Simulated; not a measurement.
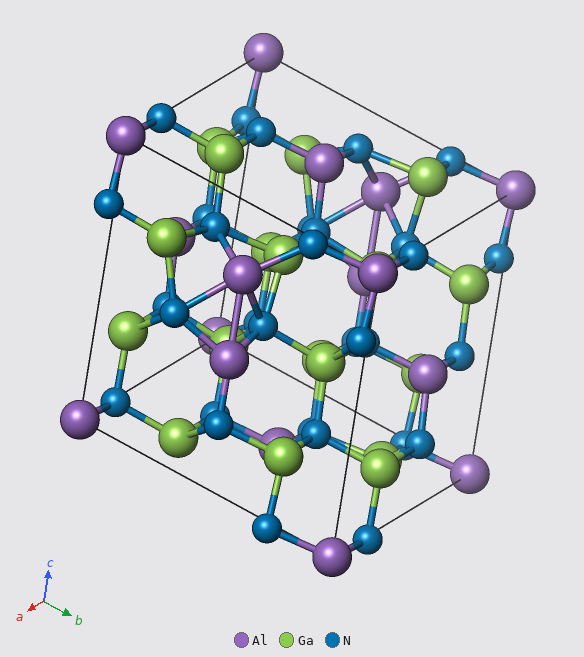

Ball-and-stick drawing of the structure, looking from a general direction. The box is the simulation cell; atoms on or close to its faces, edges and corners are drawn wherever they repeat. Cell: a = 7.738 Å, b = 7.738 Å, c = 7.738 Å, α = 109.47°, β = 109.47°, γ = 109.47°.

The material is Al5Ga12N16. In the cell are 5 Al, 12 Ga, 16 N, which makes 1 formula unit. Ga bonds to four N at about 1.8 to 2.1 Å. Some metal-metal contacts may not be counted. The bonds build a three-dimensional framework.

The model was built from a structure listed in the Materials Project, repeated into a supercell with a point defect put in. The atoms were relaxed in a fixed cell with DFT PBEsol, scalar-relativistic, plane waves, PAW.

The PBEsol relaxation behind this (33 atoms in its input) took 2.3 min on 4 threads of Arm Neoverse V2, with a peak memory of 1.3 GiB. The host was shared with other jobs. The program was a development build.
